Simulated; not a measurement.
The structure in question:

```
Ti
1.0
     2.58933    0.00000    0.00000
     0.00000    2.58933    0.00000
     0.00000    0.00000    2.58933
Ti
1
Direct
  0.00000 0.00000 0.00000
```

Question: What crystal do these data define?

Answer: The element is titanium. The structure has Pm-3m (No. 221) symmetry and a primitive cubic lattice. The arrangement is known as simple cubic (α-Po type). The cell holds one atom. Around each Ti lie six Ti in an octahedral arrangement at 2.59 Å. The bonds build a three-dimensional framework.

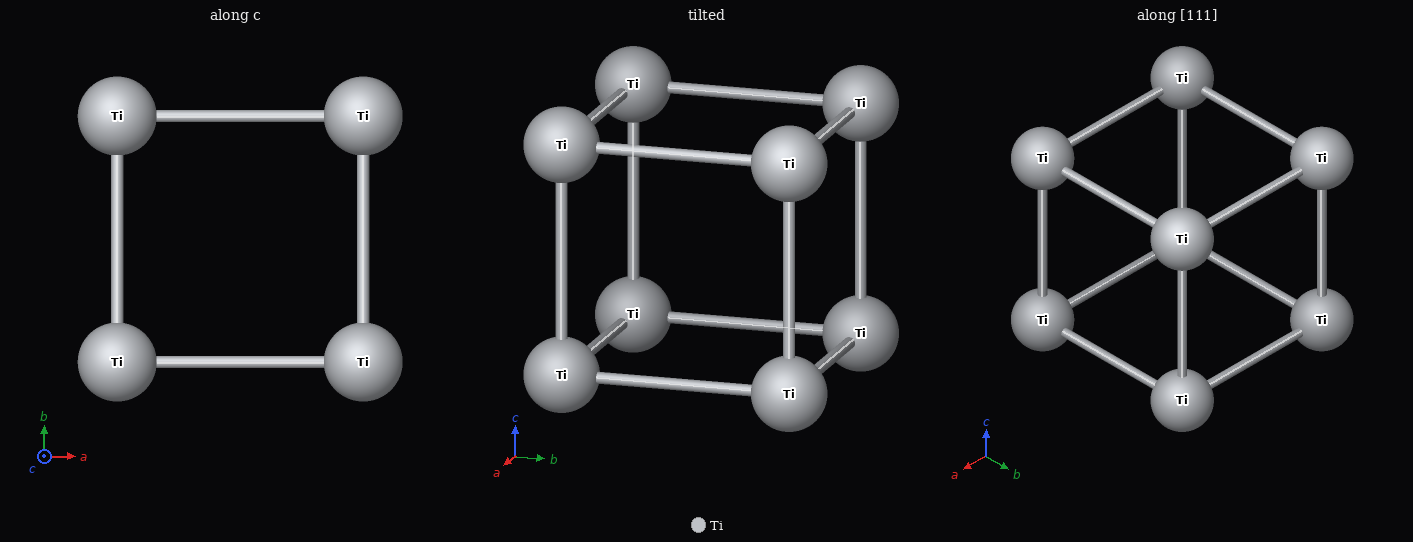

The figure gives a ball-and-stick picture of the atoms, viewed along the c axis, slightly off an axis and along [111]. The edges of the conventional unit cell are marked.

Source of the structure: a structure as deposited in the Crystallography Open Database. The cell was then strained or its atoms displaced on purpose. A calculation with the program used it as input.

The r2SCAN single point behind this took 18 s on one thread of Intel Xeon Platinum 8175M (Skylake/Cascade Lake), with a peak memory of 0.52 GiB. The host was shared with other jobs. The program was a development build.
